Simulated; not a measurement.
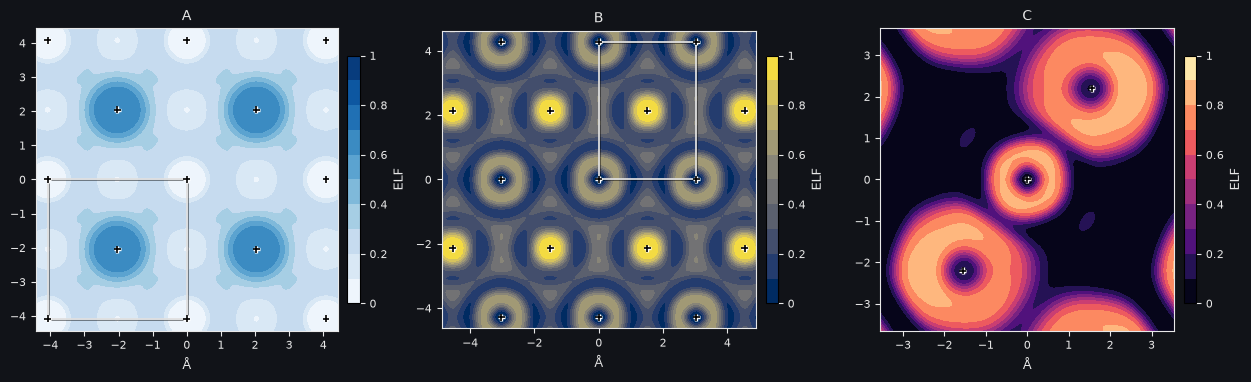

The ELF of 3 systems, each on a plane through atoms (crosses mark nuclei in the plane).

Computed with an electronic-structure code, DFT r2SCAN, scalar-relativistic, plane waves, PAW.

System 1: TiCo, the (011) plane of the conventional cell. Space group Pm-3m; a cell that goes back to a database of computed crystals (as listed there, or changed since), not necessarily the ambient phase; started from the TiCo prototype, which need not be the ambient phase; changed on purpose from its base cell (volume × 1.040); computed pressure about −6 GPa in this cell; spin-polarised.

```
CELL_PARAMETERS angstrom
3.02805 0.00000 0.00000
0.00000 3.02805 0.00000
0.00000 0.00000 3.02805
ATOMIC_POSITIONS crystal
Ti 0.00000 0.00000 0.00000
Co 0.50000 0.50000 0.50000
```

System 2: ZrSe₂, the (110) plane of the conventional cell. Space group P-3m1; started from the CdI2 prototype.

```xyz
3
Lattice="3.8088 0.0000 0.0000 -1.9044 3.2985 0.0000 0.0000 0.0000 6.3971" Properties=species:S:1:pos:R:3 pbc="T T T"
Zr    0.0000    0.0000    0.0000
Se    0.0000    2.1990    1.5624
Se    1.9044    1.0995    4.8347
```

System 3: SnPt₃, the (100) plane of the conventional cell. Space group Pm-3m; started from the SnPt3 prototype; changed on purpose from its base cell (volume × 1.040); computed pressure about −8 GPa in this cell.

Q: Match each panel to its system.

A: Panel A is system 3, SnPt₃: the plane holds Sn and Pt. Sn–Pt (2.88 Å): the ELF is about 0.30 at the midpoint; no localised pair shows between them. Panel B is system 1, TiCo: the plane holds Ti and Co. Ti–Co (2.62 Å): the ELF is about 0.25 at the midpoint: no shared electron pair shows on this line. Panel C is system 2, ZrSe₂: the plane holds Zr and Se. Zr–Se (2.70 Å): the ELF is about 0.45 at the midpoint.

Cost: 3 timed runs behind this (r2SCAN single point; inputs of 2 to 4 atoms) needed 1.6 to 10 s of wall time each, on 4 threads of AMD EPYC 9R45 (Zen 5) or Intel Xeon Platinum 8259CL (Skylake/Cascade Lake). Launch command: `dft run input.yaml --threads 4 --pin off --max-ram 7168MiB --backend cpu --events-out ev --progress --plain --runs-dir out`. The hosts were shared, so the times are rough. The program was a development build.
